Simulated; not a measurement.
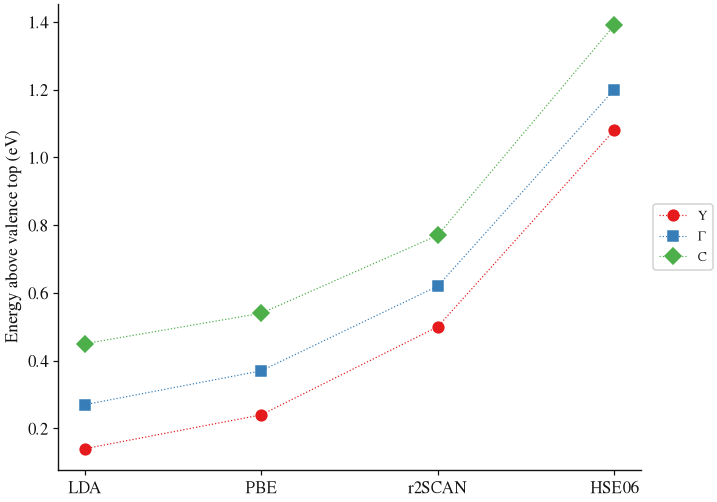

Lowest conduction level at each named k point, counted from the valence-band top at Γ, by several methods on one cell of TiS₃, space group P2_1/m, 8 atoms in the cell, relaxed with r2SCAN+rVV10; a = 5.00 Å, b = 3.40 Å, c = 8.82 Å, α = 90.00°, β = 97.44°, γ = 90.00°. All runs are without spin-orbit coupling and carry no moments. In reduced coordinates of the cell that was run, Y is (0, 0, 0.5) and C is (−0.5, 0, 0.5).

```
method  program  Y (eV)  Γ (eV)  C (eV)
   LDA  unnamed    0.14    0.27    0.45
   PBE  unnamed    0.24    0.37    0.54
r2SCAN  unnamed    0.50    0.62    0.77
 HSE06  unnamed    1.08    1.20    1.39
```

One method is left out: PBE0. Predict its row. It was run as: PBE0, built-in PAW set, 4×4×2 k mesh, 420 eV cutoff, fixed occupations.

PBE0 keeps the long-range exact exchange that HSE06 screens off, so it lies above HSE06, here by 0.70 eV at Y. PBE0 gives 1.78 eV at Y, 1.91 eV at Γ and 2.09 eV at C, which is +1.54 eV from PBE at Y.

Does PBE0 shift these levels rigidly from PBE?

The shifts are +1.54 eV at Y, +1.54 eV at Γ and +1.55 eV at C, and at points that aren't plotted +1.61 eV (Z), +1.61 eV (D), +1.56 eV (X), +1.52 eV (A) and +1.53 eV (E): over the named points that both runs hold, a spread of 0.09 eV on a mean of 1.56 eV, so one shift describes them well.

How do the methods rank at Y?

From low to high: LDA 0.14, PBE 0.24, r2SCAN 0.50, HSE06 1.08, PBE0 1.78 eV.

Settings. LDA: built-in PAW set, 6×8×4 k mesh, 420 eV cutoff, fixed occupations. PBE: built-in PAW set, 6×8×4 k mesh, 420 eV cutoff, Fermi-Dirac smearing of 0.02 eV. r2SCAN: built-in PAW set, 6×8×4 k mesh, 500 eV cutoff, fixed occupations. HSE06: built-in PAW set, 4×4×2 k mesh, 420 eV cutoff, fixed occupations.

LDA, r2SCAN, HSE06 and PBE0: the PAW data sets were made with another functional. LDA, GGA and most meta-GGA functionals understate gaps. HSE06 and PBE0: the k mesh is coarse, so the values aren't converged, least of all with exact exchange. In reduced coordinates of the cell that was run, Z is (0, 0.5, 0), D is (0, 0.5, 0.5), X is (−0.5, 0, 0), A is (−0.5, 0.5, 0) and E is (−0.5, 0.5, 0.5).

Wall time of the runs with 8 atoms in the input: PBE band structure, 12 s on 2 threads; LDA single point, 13 s on 4 threads; r2SCAN single point, 17 s on 2 threads; PBE0 single point, 71 s on one NVIDIA H100 GPU, with 2 threads; HSE06 single point, 98 s on one NVIDIA H100 GPU, with 2 threads. They ran on 2 to 4 threads of AMD EPYC 7R13 (Zen 3) or Arm Neoverse N1, plus one NVIDIA H100 GPU for 2 of the runs. Each time covers all that its run computed. The hosts were shared, so the times are rough. The program was a development build.
